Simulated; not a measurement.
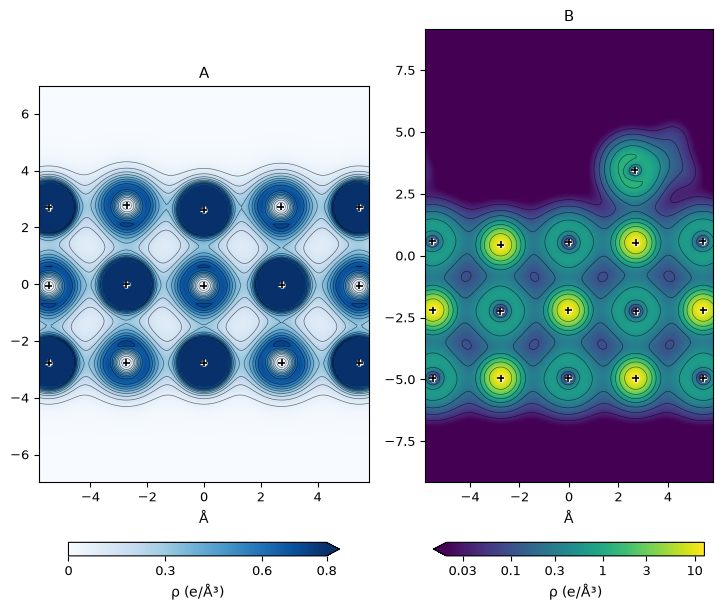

The valence pseudo-density of 2 systems, each on a plane through atoms (crosses mark nuclei in the plane).

These are results of an electronic-structure code, DFT PBE+D3(BJ), scalar-relativistic, plane waves, PAW, not measurements.

System 1: InP (slab), the (11̄0) plane of the calculation cell, a cut from vacuum to vacuum. 

```cif
data_structure
_symmetry_space_group_name_H-M 'P 1'
_symmetry_Int_Tables_number 1
_cell_length_a 7.7337
_cell_length_b 7.7337
_cell_length_c 25.0913
_cell_angle_alpha 90.000
_cell_angle_beta 90.000
_cell_angle_gamma 90.000
_cell_volume 1500.73
loop_
_atom_site_label
_atom_site_type_symbol
_atom_site_fract_x
_atom_site_fract_y
_atom_site_fract_z
_atom_site_occupancy
In1 In 0.25000 0.25000 0.31884 1
In2 In 0.25000 0.75000 0.31884 1
In3 In 0.75000 0.25000 0.31884 1
In4 In 0.75000 0.75000 0.31884 1
P1 P 0.50000 0.50000 0.31884 1
P2 P 0.50000 0.00000 0.31884 1
P3 P 0.00000 0.50000 0.31884 1
P4 P 0.00000 0.00000 0.31884 1
In5 In 0.50023 0.49946 0.42841 1
In6 In 0.49990 0.99950 0.42875 1
In7 In 0.99974 0.50053 0.42882 1
In8 In 0.99914 0.99980 0.42877 1
P5 P 0.75030 0.75037 0.42673 1
P6 P 0.75033 0.24937 0.42773 1
P7 P 0.24932 0.75058 0.42754 1
P8 P 0.24889 0.24924 0.42685 1
In9 In 0.75002 0.74905 0.53730 1
In10 In 0.75034 0.24976 0.53447 1
In11 In 0.25087 0.74950 0.53406 1
In12 In 0.24987 0.24931 0.53377 1
P9 P 0.99809 0.00596 0.53974 1
P10 P 0.00292 0.50516 0.53942 1
P11 P 0.49690 0.99490 0.53926 1
P12 P 0.50202 0.49365 0.53795 1
```

System 2: In12P12H4CS (slab), the (11̄0) plane of the calculation cell, a cut from vacuum to vacuum. 

```xyz
30
Lattice="7.7337 0.0000 0.0000 0.0000 7.7337 0.0000 0.0000 0.0000 26.5954" Properties=species:S:1:pos:R:3 pbc="T T T"
In    1.9334    1.9334    7.9999
In    1.9334    5.8003    7.9999
In    5.8003    1.9334    7.9999
In    5.8003    5.8003    7.9999
P     3.8669    3.8669    7.9999
P     3.8669    0.0000    7.9999
P     0.0000    3.8669    7.9999
P     0.0000    0.0000    7.9999
In    3.8707    3.8734   10.7645
In    3.8620    7.7322   10.7530
In    0.0067    3.8651   10.7453
In    7.7313    7.7296   10.7624
P     5.7978    5.8008   10.7278
P     5.7934    1.9283   10.7132
P     1.9404    5.8043   10.7132
P     1.9405    1.9298   10.7209
In    5.7997    5.8072   13.4001
In    5.7968    1.9414   13.3932
In    1.9235    5.8102   13.4783
In    1.9359    1.9448   13.3873
P     7.6490    7.7178   13.5458
P     0.0712    3.8387   13.4913
P     3.7946    0.0381   13.5349
P     3.9511    3.8963   13.5597
C     2.1028    7.4437   16.8596
S     1.9721    5.6882   16.4011
H     2.8009    0.2166   16.1812
H     1.1015    0.1329   16.7205
H     2.4147    7.5484   17.9035
H     3.2996    5.4196   16.3280
```

### Which map belongs to which system?

Panel A is system 1, InP: the plane holds In and P. In–P (2.68 Å): ρ is about 0.34 e/Å³ halfway. Panel B is system 2, In12P12H4CS: the plane holds In, P and S.

Wall-clock times: PBE+D3(BJ) single point (24 atoms), 16 s; PBE+D3(BJ) relaxation (30 atoms), 22 min. They ran on 4 threads of Intel Xeon 6975P-C (Granite Rapids). Launch command: `dft run input.yaml --threads 4 --pin off --max-ram 10240MiB --backend cpu --events-out ev --progress --plain --runs-dir out`. The times give a sense of scale, and aren't a controlled comparison. The hosts were shared with other jobs. The program was a development build.
